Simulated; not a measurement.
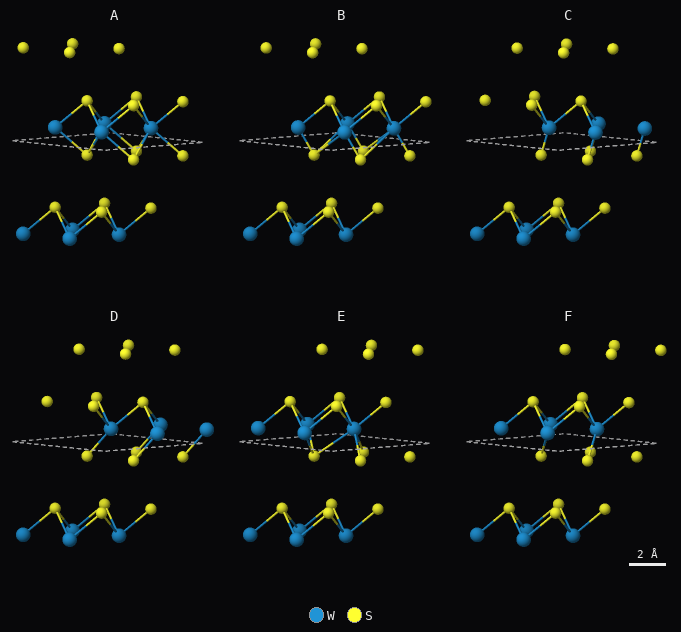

Frames of a one-coordinate scan of a crystal of WS$_{2}$ (R3m). The picture is a ball-and-stick view of the layers on both sides of the dashed plane, seen from the side, nearly along that plane.

Computed with DFT PBEsol, scalar-relativistic, plane waves, PAW. Settings: plane-wave cutoff 420 eV; k-point mesh 10 × 10 × 2; occupations gaussian; smearing width 0.05 eV; no spin polarisation. Energies (free energies at the smearing named) are counted from the cell as listed in its source, which wasn't relaxed.

**What is being scanned?**

The crystal above a cut along the (0 0 −1) plane of the conventional cell (between a plane of S below and one of W above, 1.58 Å apart) is slid rigidly by fractions of an in-plane lattice vector 5.47 Å long (a generalised stacking fault). In the frames the slip is 0.00 (A), 0.167 (B), 0.417 (C), 0.583 (D), 0.75 (E), 0.917 (F). One cut stands in each cell, which starts 18.5 Å high; nothing is relaxed, and the dashed outline marks the cut. Their energies are 0 mJ/m², 9055 mJ/m², 17999 mJ/m², 3361 mJ/m², 2667 mJ/m², 1510 mJ/m².

Limits of the set-up: without a dispersion correction the spacing of layers or molecules that only dispersion holds together is unreliable.

Cost: 12 of the runs behind this (PBEsol single point; inputs of 9 atoms) took 9.5 to 29 s of wall time each (median 23 s), on 2 threads of Intel Xeon at 2.7 GHz. Launch command: `dft run input.yaml --threads 2 --pin off --max-ram 5120MiB --backend cpu --events-out ev --progress --plain --runs-dir out`. The hosts were shared, and the program was a development build.
